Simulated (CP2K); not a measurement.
# A series of single points on Pd

System: Pd (Fm-3m, 1 atom in the cell).
Method: Kohn-Sham DFT of a periodic cell, r2SCAN, GTH-SCAN with UZH-TZVP basis, no spin polarisation (CP2K 2026.2).

The 6 runs differ only in the geometry, by an even scaling of the cell at fixed fractional positions. The structure derives from an entry of the Crystallography Open Database.

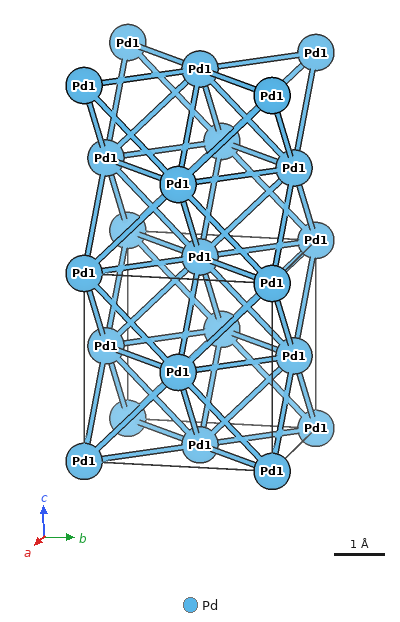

Figure 1. The structure of run 4 (ball-and-stick view of the cell 4 times as large as that of the calculation, set on its symmetry axes, repeated 1 × 1 × 2, seen slightly off an axis; atoms are numbered from 1 in the order of the input). An atom can appear more than once, as a periodic image.

## Input of run 4
```
&GLOBAL
  PROJECT pd_eos
  RUN_TYPE ENERGY_FORCE
  PRINT_LEVEL LOW
&END GLOBAL
&FORCE_EVAL
  METHOD QS
  STRESS_TENSOR ANALYTICAL
  &DFT
    BASIS_SET_FILE_NAME BASIS_MOLOPT_UZH
    POTENTIAL_FILE_NAME POTENTIAL_UZH
    WFN_RESTART_FILE_NAME previous-RESTART.kp
    &MGRID
      CUTOFF 675
      REL_CUTOFF 60
      NGRIDS 5
    &END MGRID
    &QS
      METHOD GPW
      EPS_DEFAULT 1.0E-9
    &END QS
    &KPOINTS
      SCHEME MONKHORST-PACK 12 12 12
      GAMMA_CENTERED T
      SYMMETRY T
      SYMMETRY_BACKEND SPGLIB
    &END KPOINTS
    &SCF
      SCF_GUESS RESTART
      EPS_SCF 1.0E-6
      MAX_SCF 100
      ADDED_MOS 11
      CHOLESKY OFF
      EPS_EIGVAL 1.0E-7
      &DIAGONALIZATION ON
        ALGORITHM STANDARD
      &END DIAGONALIZATION
      &MIXING ON
        METHOD BROYDEN_MIXING
        ALPHA 0.4
        BETA 1.5
        NBUFFER 8
      &END MIXING
      &SMEAR ON
        METHOD FERMI_DIRAC
        ELECTRONIC_TEMPERATURE 116.05
      &END SMEAR
    &END SCF
    &XC
      &XC_FUNCTIONAL
        &MGGA_X_R2SCAN
        &END MGGA_X_R2SCAN
        &MGGA_C_R2SCAN
        &END MGGA_C_R2SCAN
      &END XC_FUNCTIONAL
    &END XC
    &PRINT
      &KPOINTS ON
      &END KPOINTS
      &MULLIKEN ON
      &END MULLIKEN
      &MO ON
        ENERGIES T
        OCCUPATION_NUMBERS T
        &EACH
          QS_SCF 0
        &END EACH
        ADD_LAST NUMERIC
      &END MO
    &END PRINT
  &END DFT
  &SUBSYS
    &CELL
      ABC 2.7709974735 2.7709974735 2.7709974735
      ALPHA_BETA_GAMMA 60.0000000002 59.9999999993 59.9999999994
      PERIODIC XYZ
    &END CELL
    &COORD
      Pd  0.0000000000 0.0000000000 0.0000000000
    &END COORD
    &KIND Pd
      BASIS_SET TZVP-MOLOPT-SCAN-GTH-q18
      POTENTIAL GTH-SCAN-q18
    &END KIND
    &PRINT
      &ATOMIC_COORDINATES ON
      &END ATOMIC_COORDINATES
      &CELL ON
      &END CELL
    &END PRINT
  &END SUBSYS
  &PRINT
    &FORCES ON
    &END FORCES
    &STRESS_TENSOR ON
    &END STRESS_TENSOR
  &END PRINT
&END FORCE_EVAL
```

Command:
```bash
OMP_NUM_THREADS=1 cp2k.psmp -i pd_eos.inp -o pd_eos.out
```

Lattice vectors (Å) and fractional positions of run 4:
```
   2.770997    0.000000    0.000000
   1.385499    2.399754    0.000000
   1.385499    0.799918    2.262510
Pd  0.000000  0.000000  0.000000
```

Run 5 has the same physical settings and fractional positions; its lattice vectors (Å) are:
```
   2.788991    0.000000    0.000000
   1.394496    2.415337    0.000000
   1.394496    0.805112    2.277202
```

## Results, with one run withheld

| run | volume per atom (Å³) | free energy per atom, from the lowest run given (meV) | pressure (GPa) |
| --- | --- | --- | --- |
| 1 | 13.865 | 104.98 | 25.34 |
| 2 | 14.160 | 64.22 | 19.06 |
| 3 | 14.455 | 34.33 | 13.52 |
| 4 | 15.045 | 2.20 | 4.32 |
| 5 | 15.340 | ? | ? |
| 6 | 15.635 | 0.00 | −2.82 |

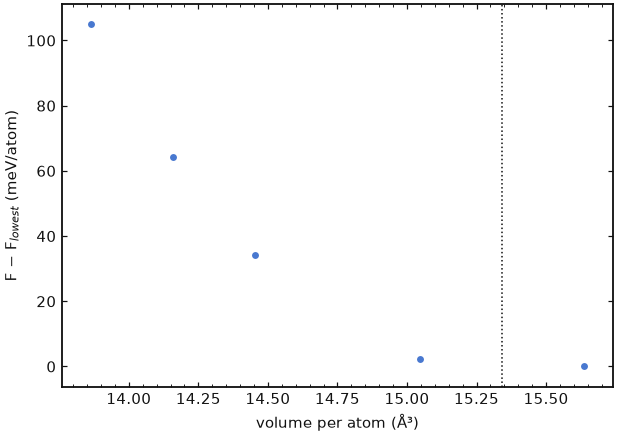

Figure 2. Free energy per atom of the runs given; the dotted line marks run 5.

Fit the runs given and predict run 5.

A cubic polynomial in V^(−2/3) (the Birch–Murnaghan form), fitted to the 5 runs given, misses them by under 0.01 meV per atom. With x = V^(−2/3) − 0.16733 Å⁻², it reads F = 22.574 + 8892.4 x + 8.1709e+05 x² + 3.7247e+06 x³ (meV per atom). At run 5 it gives −2.19 meV per atom, and the run itself gives −2.18. The slope of the fit gives a pressure −dF/dV of 0.52 GPa there, and the run prints 0.52 GPa. The fit has its minimum at 15.384 Å³ per atom, where V d²F/dV² gives 182 GPa: the bulk modulus at this level, since symmetry fixes the shape and the positions.

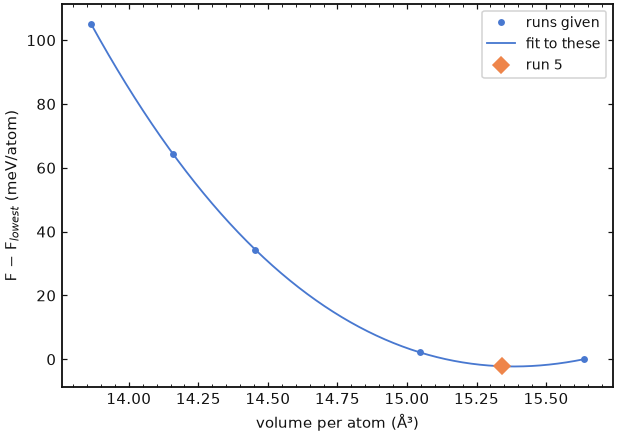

Figure 3. The fit and the withheld run.

## Some lines of the output (run 5)
```
[...]
 CELL| Volume [angstrom^3]:                                            15.340042
 CELL_REF| Volume [angstrom^3]:                                        15.340042
                        Smear method:                                FERMI_DIRAC
  Step     Update method      Time    Convergence         Total energy    Change
  Fermi energy:                                                 0.52045614153196
  Total energy:                                              -125.06865851282596
  Total energy (extrapolated to T->0):                       -125.06863091367011
 MO| E(Fermi):            0.520456 a.u.         14.162332 eV
 MO| Band gap:            0.051449 a.u.          1.400005 eV
 MO| Band gap:            0.060719 a.u.          1.652239 eV
```

Run times: 6 timed runs behind this (r2SCAN single point) took 2.6 to 3.4 min of wall time each (median 2.7 min), on one thread of Arm Neoverse V2. The hosts were shared with other jobs, which can slow a run.
